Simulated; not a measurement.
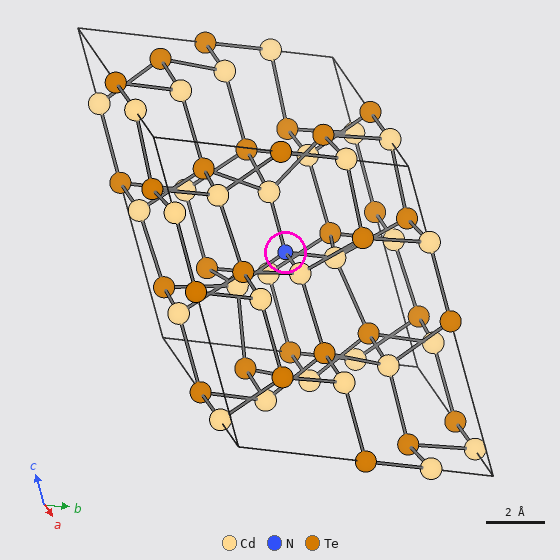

The image is a ball-and-stick drawing of a crystal, viewed from a general direction. Thin lines show the supercell, with boundary atoms drawn in all their periodic places. The host is CdTe, in a cell of 32 sites, and the cell is neutral. A ring marks the defect's site.

Q: What kind of defect was put in?

A: Nitrogen on a tellurium site (a substitutional impurity). It is bonded to four Cd in a tetrahedral arrangement at about 2.2 Å.

Computational set-up: DFT LDA, scalar-relativistic, plane waves, PAW, a kinetic-energy cutoff of 420 eV, a 2×2×2 k-point grid, Gaussian smearing of 0.01 eV, collinear spins.

Q: Is a magnetic moment found?

A: Yes, a net moment of 1.0 μB per cell in this solution.

The atoms were relaxed in the host's cell with DFT LDA, scalar-relativistic, plane waves, PAW.

The LDA relaxation behind this (32 atoms in its input) needed 28 min of wall time on 4 threads of Intel Xeon at 2.7 GHz, with a peak memory of 6.4 GiB. The machine was shared with other jobs. The program was a development build.
